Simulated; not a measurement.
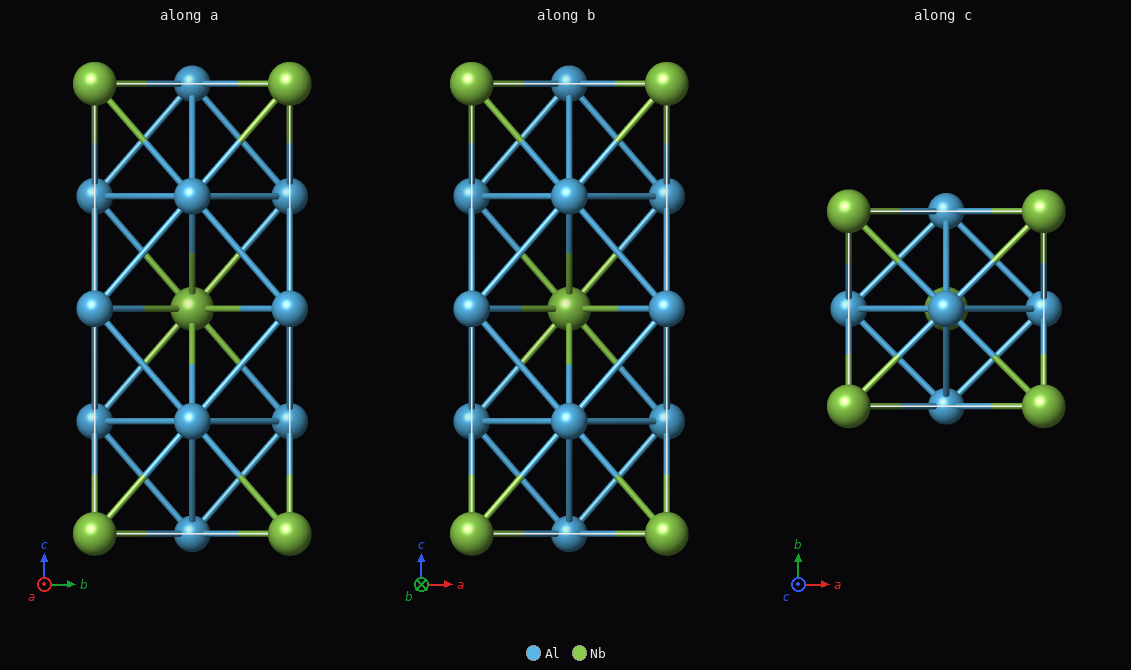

The structure above is drawn in ball-and-stick style and viewed along the a axis, along the b axis and along the c axis. Atoms at the boundary of the conventional unit cell (the box) are drawn once for each face, edge or corner they touch.

Cell constants: a = 3.756 Å, b = 3.756 Å, c = 8.668 Å, α = 90.00°, β = 90.00°, γ = 90.00°.

Sticks mark Al–Al up to 2.95 Å, Al–Nb up to 3.04 Å (cut-off distances).

The composition is NbAl3.

Question: Identify the Bravais lattice.

Answer: Body-centred tetragonal.

Question: Identify the space group.

Answer: I4/mmm (No. 139), with Al on 2b, Al on 4d and Nb on 2a.

Question: What is Nb bonded to?

Answer: Each Nb has twelve Al in a distorted cuboctahedral arrangement at about 2.7 to 2.9 Å.

Question: Does the bonding give isolated units, chains, sheets or a framework?

Answer: The bonds build a three-dimensional framework.

Origin of the cell: a structure listed in the Materials Project. The cell was then strained or its atoms displaced on purpose. The program was used for an electronic-structure calculation on it.

At this level of theory the cell isn't at rest (compressed, at 7 GPa), so its distances can differ from those at equilibrium, the more so the softer the solid.

The PBE single point behind this (4 atoms in its input) took 25 s (wall time) on one thread (processor not recorded). The command was `dft run input.yaml --threads 1 --pin off --max-ram 1331MiB --backend cpu --events-out ev --progress --plain --runs-dir out`. The program was a development build.
